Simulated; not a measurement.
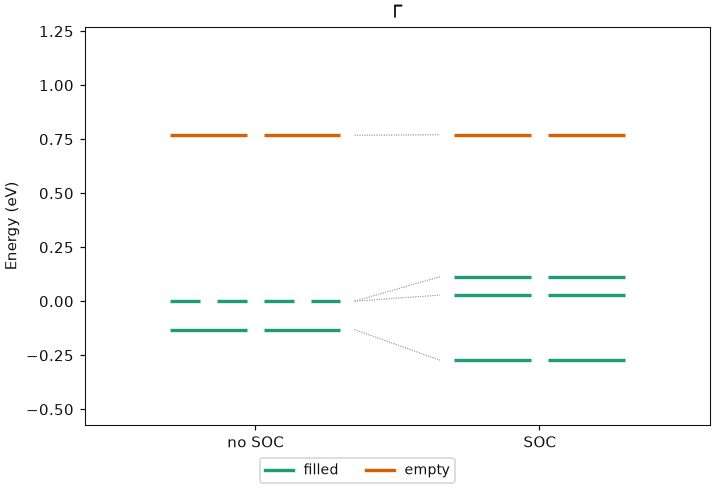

Levels at Γ, each bar one state with spin counted. Zero is the valence top without spin-orbit coupling, and the two sets are aligned on the mean of the six top valence states at Γ.

System: ZnGaAsSe, space group R3m (No. 160), 4 atoms in the primitive cell, relaxed with r2SCAN; a = 4.003 Å, c = 19.700 Å (hexagonal axes). Run without spin-orbit coupling: PBE, built-in PAW set, 8×8×8 k mesh, 420 eV cutoff, Fermi-Dirac smearing of 0.02 eV. Run with it: PBE, built-in PAW set, 8×8×8 k mesh, 420 eV cutoff, Fermi-Dirac smearing of 0.02 eV. Neither carries moments.

Question: How does spin-orbit coupling change the valence top at Γ?

Answer: Without it a twofold level lies 0.132 eV above a single one. The coupling mixes them into three pairs, the lower two 0.085 and 0.386 eV under the top one.

Question: What happens to the direct gaps?

Answer: The vertical gap goes from 0.77 to 0.66 eV at Γ.

Question: And the smallest gap over all k points computed?

Answer: It narrows from 0.77 eV (valence top at Γ, conduction bottom at Γ) to 0.66 eV.

LDA, GGA and most meta-GGA functionals understate gaps. The cell comes from a database of computed structures, and whether it is the stable form of this composition wasn't checked.

Run times: of two timed runs behind this (inputs of 4 atoms), the shorter took 15 s of wall time and the longer 72 s, on 2 threads of Intel Xeon Platinum 8488C (Sapphire Rapids). For example: PBE band structure, 15 s. Launch command: `dft run input.yaml --threads 2 --pin off --max-ram 2211MiB --backend cpu --events-out ev --progress --plain --runs-dir out`. The hosts were shared, and the program was a development build.
